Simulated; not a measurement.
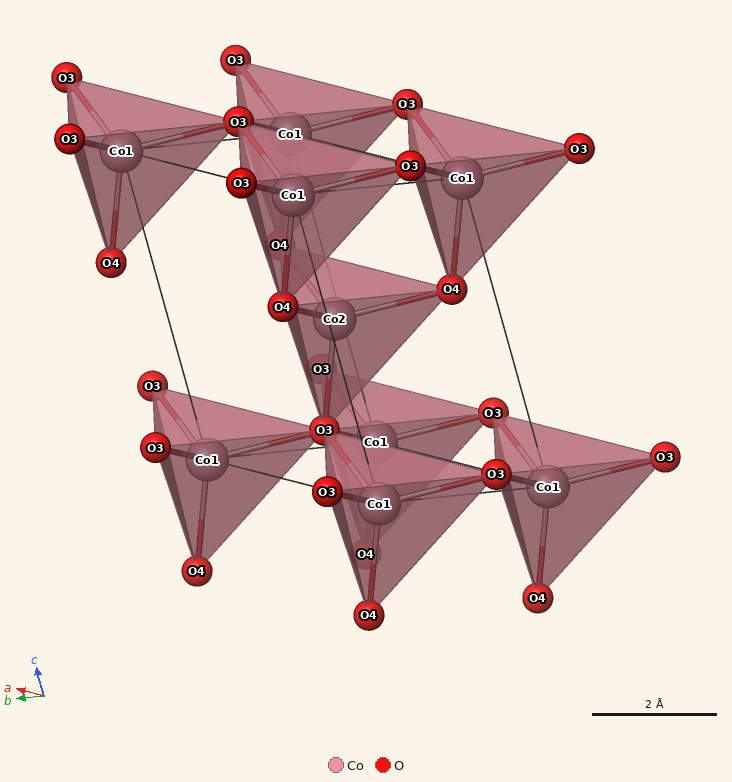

Fig. 1: The structure as given in the input (polyhedral view of the reduced cell, seen at an oblique angle; polyhedra are completed across the faces of the cell; atoms are numbered from 1 in the order of the input).

**CoO: one change and its effect**

System: CoO (R3m, 4 atoms in the cell).
Method of run 1: DFT PBE, scalar-relativistic, plane waves, PAW, spin-polarised.

The structure derives from a Materials Project entry. Text and figures count atoms from 1; the logs count them from 0 in places.

### Input, run 1
```yaml
crystal:
  lattice:
    - [1.6022198417, 0.9250420569, 5.1329417806]
    - [-1.6022198417, 0.9250420569, 5.1329417806]
    - [0.0, -1.8500841138, 5.1329417806]
  atoms:
    - { symbol: Co, position: [0.99948773, 0.99948773, 0.99948773] }
    - { symbol: Co, position: [0.49949059, 0.49949059, 0.49949059] }
    - { symbol: O, position: [0.37549553, 0.37549553, 0.37549553] }
    - { symbol: O, position: [0.8755255, 0.8755255, 0.8755255] }
basis:
  ecutwfc: 420
kpoints:
  mp_grid: { grid: [12, 12, 12] }
hamiltonian:
  xc: pbe
scf:
  occupations: { method: gaussian, width: 0.01 }
  lower_state_search: "off"
output:
  forces: true
  stress: true
  eigenvalues: true
magnetization:
  spin_polarized: true
  initial_magnetization: 0.0
  spin_locking: { lock_magnetization: hard }
```

Launched with:
```bash
dft run input.yaml --threads 1 --pin off --max-ram 2560MiB --backend cpu --events-out ev --progress --plain --runs-dir out
```

Hardware: 1 thread of Intel Xeon @ 2.50GHz (Skylake/Cascade Lake), 32 GiB of memory available, shared host.

### Output, shortened to warnings, some set-up lines, iterations and results (run 1)
```
Warning: output.stress: scf.convergence.dr2_threshold = 1e-7 eV (the SCF's general default) is looser than the 4e-10 eV advised for a printed stress (1e-10 eV for each atom of the cell: 4). What an SCF threshold leaves in a stress goes as its square root, and in the free energy as the threshold itself, and one threshold admits the most on a small cell: of the crystals measured, under no hybrid …
Basis set: ecut = 420 eV, 911 PW (Γ), FFT grids on a1−a3, a2−a3, a3, exchange–correlation on 48×48×80 points (8 copies of the dense FFT grid, shifted against one another)
Symmetry: 6 space group operations
k-points: 189 of 1728 (time reversal used)
Initial density: superposition of atomic densities (chi_scale 0.1, normalization cell, long waves kept (reshape's long-wave potential 0.00 eV rms))
[...]
SCF iter   1: F=—  HF=-11391.677376 eV  |F-HF|=—  |Δ(HF+E_count)|=         —  Δρ=2.14e-1 (↑2.14e-1 ↓2.14e-1)  dr2=6.72e1  dr2_m=0.00e0  M=0.000 μB ∫|m|=0.000 μB  β_m=0.30  …
SCF iter   2: F=—  HF=-11384.899351 eV  |F-HF|=—  |Δ(HF+E_count)|=    6.78e0  Δρ=6.90e-2 (↑6.90e-2 ↓6.90e-2)  dr2=3.49e0  dr2_m=0.00e0  M=0.000 μB ∫|m|=0.000 μB  β_m=0.27  …
SCF iter   3: F=—  HF=-11384.198277 eV  |F-HF|=—  |Δ(HF+E_count)|=   7.01e-1  Δρ=2.93e-2 (↑2.93e-2 ↓2.93e-2)  dr2=7.02e-1  dr2_m=0.00e0  M=0.000 μB ∫|m|=0.000 μB  β_m=0.64  …
SCF iter   4: F=—  HF=-11384.493003 eV  |F-HF|=—  |Δ(HF+E_count)|=   2.95e-1  Δρ=1.13e-1 (↑1.13e-1 ↓1.13e-1)  dr2=2.32e1  dr2_m=0.00e0  M=0.000 μB ∫|m|=0.000 μB  β_m=0.40  …
SCF iter   5: F=—  HF=-11384.118230 eV  |F-HF|=—  |Δ(HF+E_count)|=   3.75e-1  Δρ=3.78e-2 (↑3.78e-2 ↓3.78e-2)  dr2=2.63e0  dr2_m=0.00e0  M=0.000 μB ∫|m|=0.000 μB  β_m=0.37  …
[... 9 lines ...]
SCF iter  15: F=—  HF=-11384.080285 eV  |F-HF|=—  |Δ(HF+E_count)|=   4.79e-7  Δρ=2.82e-5 (↑2.82e-5 ↓2.82e-5)  dr2=1.47e-6  dr2_m=0.00e0  M=0.000 μB ∫|m|=0.000 μB  β_m=0.72  …
SCF iter  16: F=—  HF=-11384.080285 eV  |F-HF|=—  |Δ(HF+E_count)|=   3.27e-8  Δρ=2.99e-5 (↑2.99e-5 ↓2.99e-5)  dr2=1.61e-6  dr2_m=0.00e0  M=0.000 μB ∫|m|=0.000 μB  β_m=0.63  …
SCF iter  17: F=—  HF=-11384.080285 eV  |F-HF|=—  |Δ(HF+E_count)|=   1.91e-8  Δρ=1.40e-5 (↑1.40e-5 ↓1.40e-5)  dr2=3.49e-7  dr2_m=0.00e0  M=0.000 μB ∫|m|=0.000 μB  β_m=0.71  …
SCF iter  18: F=-11384.080285 eV  HF=-11384.080285 eV  |F-HF|=8.64e-8  |Δ(HF+E_count)|=   3.60e-9  Δρ=7.17e-6 (↑7.17e-6 ↓7.17e-6)  dr2=9.41e-8  dr2_m=0.00e0  M=0.000 μB …
SCF 1 converged in 18 iterations: F = -11384.080285 eV  dr2 = 9.41e-8
SCF converged after 18 iterations
Stability checked in part: among states of this total moment the steps that led to this state did not find it unstable. No probe was made; neither looks for a lower state of another moment (fixed_total_moment; see scf.lower_state_search)
Magnetization: 0.0000 μB (23.0000 up, 23.0000 down)
Absolute magnetization: 0.0000 μB (∫|ρ↑−ρ↓|)
Spin contamination: 0.0000 ħ² per cell (⟨S²⟩ above its minimum at these occupations)
Per-site moments (μB) at R_I (Å): [(0.0, 0.7874100006093925), (0.0, 0.7876185372767301), (0.0, 0.7876185372767301), (0.0, 0.7874100006093925)]
Free energy (F): -11384.080285 eV
Harris-Foulkes:  -11384.080285 eV  (|F-HF|=8.64e-8)
Internal energy: -11384.080075 eV  (E = F + TS)
E sigma→0 (E₀):  -11384.080180 eV
Entropy (-TS):   -0.000210 eV (-0.052 meV/atom)
Fermi energy:    11.215376 (↑ 11.215376, ↓ 11.215376) eV
--- Per-component energies (eV) ---
  E_band       = -731.732537
  E_kinetic    = 1239.015202
  E_local      = -7749.957492  (includes V_loc(G=0)·N_el)
  E_nonlocal   = 1022.335350
  E_hartree    = 3199.959633
  E_xc         = -457.303949
  E_vxc        = -587.666311  (∫ρ·V_xc dr)
  E_paw        = -3350.724120  (= ΣΔE_a)
  E_vpaw       = -1055.385004  (= ΣTr[D̂ρ^β])
  E_aug_tail   = 0.005129  (compensation charges beyond the density's cutoff)
  E_ewald      = -5287.409829
  E_smearing   = -0.000210  (= −TS)
  E_closure    = -0.000000  (closes the sum)
  Σ components = -11384.080285   (vs F -11384.080285, Δ=0.00e0)
--- Forces (eV/Å), atoms counted from 1 ---
  atom   1  Co     0.00000000    -0.00000000     0.19502351
  atom   2  Co     0.00000000    -0.00000000     0.19189069
  atom   3  O      0.00000000     0.00000000    -0.19190147
  atom   4  O      0.00000000     0.00000000    -0.19501632
  max |Σ_I F_I| component: 3.59e-6 eV/Å
--- Stress (GPa, compression-positive) ---
      -15.154753       0.000000       0.000000
        0.000000     -15.154753      -0.000000
        0.000000      -0.000000     -12.630360
  P = ⅓ Tr σ = -14.3133 GPa (-143.133 kbar)
```

The input of run 2 differs as follows (lines with − go, lines with + come):
```diff
-  initial_magnetization: 0.0
+  initial_magnetization: 3.0
```

Predict how the results change.

The total moment is fixed by the input in run 1 and run 2, so the state need not be the lowest. With the same functional and potentials, run 2 lies 113.9 meV per atom lower. The net moment of the cell goes from 0.00 to 3.00 μB. The pressure goes from −14.31 to −10.73 GPa. The largest force goes from 0.195 to 0.221 eV/Å. The SCF takes 20 iterations against 18. On the same kind of shared host run 2 took about 2.7 times as long.

### Output, shortened to warnings, some set-up lines, iterations and results (run 2)
```
Warning: output.stress: scf.convergence.dr2_threshold = 1e-7 eV (the SCF's general default) is looser than the 4e-10 eV advised for a printed stress (1e-10 eV for each atom of the cell: 4). What an SCF threshold leaves in a stress goes as its square root, and in the free energy as the threshold itself, and one threshold admits the most on a small cell: of the crystals measured, under no hybrid …
Basis set: ecut = 420 eV, 911 PW (Γ), FFT grids on a1−a3, a2−a3, a3, exchange–correlation on 48×48×80 points (8 copies of the dense FFT grid, shifted against one another)
Symmetry: 6 space group operations
k-points: 189 of 1728 (time reversal used)
Initial density: superposition of atomic densities (chi_scale 0.1, normalization cell, long waves kept (reshape's long-wave potential 0.00 eV rms))
[...]
SCF iter   1: F=—  HF=-11391.213816 eV  |F-HF|=—  |Δ(HF+E_count)|=         —  Δρ=2.18e-1 (↑2.18e-1 ↓2.02e-1)  dr2=6.44e1  dr2_m=6.78e-2  M=3.000 μB ∫|m|=3.000 μB  β_m=0.30  …
SCF iter   2: F=—  HF=-11384.728304 eV  |F-HF|=—  |Δ(HF+E_count)|=    6.49e0  Δρ=1.32e-1 (↑3.59e-2 ↓1.32e-1)  dr2=3.42e0  dr2_m=1.94e0  M=3.000 μB ∫|m|=3.016 μB  β_m=0.27  …
SCF iter   3: F=—  HF=-11384.224157 eV  |F-HF|=—  |Δ(HF+E_count)|=   5.04e-1  Δρ=7.43e-2 (↑4.51e-2 ↓7.43e-2)  dr2=7.05e-1  dr2_m=1.19e0  M=3.000 μB ∫|m|=3.018 μB  β_m=0.27  …
SCF iter   4: F=—  HF=-11384.421317 eV  |F-HF|=—  |Δ(HF+E_count)|=   1.97e-1  Δρ=3.93e-2 (↑3.41e-2 ↓3.93e-2)  dr2=8.88e-1  dr2_m=3.23e-1  M=3.000 μB ∫|m|=3.029 μB  β_m=0.48  …
SCF iter   5: F=—  HF=-11385.115736 eV  |F-HF|=—  |Δ(HF+E_count)|=   6.94e-1  Δρ=1.35e-1 (↑9.20e-2 ↓1.35e-1)  dr2=2.26e1  dr2_m=2.49e-1  M=3.000 μB ∫|m|=3.046 μB  β_m=0.31  …
[... 11 lines ...]
SCF iter  17: F=—  HF=-11384.535930 eV  |F-HF|=—  |Δ(HF+E_count)|=   5.40e-8  Δρ=3.30e-5 (↑9.43e-6 ↓3.30e-5)  dr2=7.39e-7  dr2_m=6.19e-8  M=3.000 μB ∫|m|=3.052 μB  β_m=0.96  …
SCF iter  18: F=-11384.535930 eV  HF=-11384.535930 eV  |F-HF|=1.21e-8  |Δ(HF+E_count)|=   3.82e-9  Δρ=1.21e-5 (↑1.21e-5 ↓7.30e-6)  dr2=2.66e-8  dr2_m=3.08e-8  M=3.000 μB …
SCF iter  19: F=—  HF=-11384.535930 eV  |F-HF|=—  |Δ(HF+E_count)|=   3.42e-8  Δρ=2.17e-5 (↑2.17e-5 ↓4.89e-6)  dr2=3.10e-7  dr2_m=3.51e-8  M=3.000 μB ∫|m|=3.052 μB  β_m=0.59  …
SCF iter  20: F=-11384.535930 eV  HF=-11384.535930 eV  |F-HF|=8.02e-9  |Δ(HF+E_count)|=   8.37e-9  Δρ=7.98e-6 (↑5.84e-6 ↓7.98e-6)  dr2=1.29e-8  dr2_m=1.72e-8  M=3.000 μB …
SCF 1 converged in 20 iterations: F = -11384.535930 eV  dr2 = 1.29e-8
SCF converged after 20 iterations
Stability checked in part: among states of this total moment the steps that led to this state did not find it unstable. No probe was made; neither looks for a lower state of another moment (fixed_total_moment; see scf.lower_state_search)
Magnetization: 3.0000 μB (24.5000 up, 21.5000 down)
Absolute magnetization: 3.0521 μB (∫|ρ↑−ρ↓|, with the PAW one-centre terms)
Spin contamination: 0.0590 ħ² per cell (⟨S²⟩ above its minimum at these occupations)
Per-site moments (μB) at R_I (Å): [(1.3017405698529152, 0.7874100006093925), (1.3047688804464608, 0.7876185372767301), (0.08573582634036814, 0.7876185372767301), (0.0857841130243012, 0.7874100006093925)]
Free energy (F): -11384.535930 eV
Harris-Foulkes:  -11384.535930 eV  (|F-HF|=8.02e-9)
Internal energy: -11384.535695 eV  (E = F + TS)
E sigma→0 (E₀):  -11384.535813 eV
Entropy (-TS):   -0.000234 eV (-0.059 meV/atom)
Fermi energy:    11.137467 (↑ 10.857512, ↓ 11.417421) eV
--- Per-component energies (eV) ---
  E_band       = -735.744063
  E_kinetic    = 1238.297352
  E_local      = -7744.391105  (includes V_loc(G=0)·N_el)
  E_nonlocal   = 1021.690849
  E_hartree    = 3195.184364
  E_xc         = -457.381668
  E_vxc        = -587.750549  (∫ρ·V_xc dr)
  E_paw        = -3350.530823  (= ΣΔE_a)
  E_vpaw       = -1053.956116  (= ΣTr[D̂ρ^β])
  E_aug_tail   = 0.005165  (compensation charges beyond the density's cutoff)
  E_ewald      = -5287.409829
  E_smearing   = -0.000234  (= −TS)
  E_closure    = 0.000000  (closes the sum)
  Σ components = -11384.535930   (vs F -11384.535930, Δ=0.00e0)
--- Forces (eV/Å), atoms counted from 1 ---
  atom   1  Co    -0.00000000    -0.00000000     0.22104730
  atom   2  Co    -0.00000000    -0.00000000     0.21623862
  atom   3  O      0.00000000     0.00000000    -0.21653707
  atom   4  O     -0.00000000     0.00000000    -0.22077397
  max |Σ_I F_I| component: 2.51e-5 eV/Å
--- Stress (GPa, compression-positive) ---
      -11.716224       0.000000       0.000000
        0.000000     -11.716224       0.000000
        0.000000       0.000000      -8.744770
  P = ⅓ Tr σ = -10.7257 GPa (-107.257 kbar)
```

### The two runs side by side

| quantity | run 1 | run 2 |
| --- | --- | --- |
| outcome | converged | converged |
| free energy per atom (eV) | −2846.0201 | −2846.1340 |
| gap on the mesh (eV) | 0.00 | 0.00 |
| net moment of the cell (μB) | 0.00 | 3.00 |
| absolute moment of the cell (μB) | 0.00 | 3.05 |
| pressure (GPa) | −14.31 | −10.73 |
| largest force (eV/Å) | 0.195 | 0.221 |
| SCF iterations | 18 | 20 |
| irreducible k-points | 189 | 189 |
| plane waves at Γ | 911 | 911 |
| wall time (shared host) | 35 s | 94 s |

For both runs: Warnings: the SCF threshold is looser than advised for the printed stress. For run 1: The cell is under a tension of 14.3 GPa at this level, so it is not at its volume of zero pressure. For run 2: The cell is under a tension of 10.7 GPa at this level, so it is not at its volume of zero pressure.
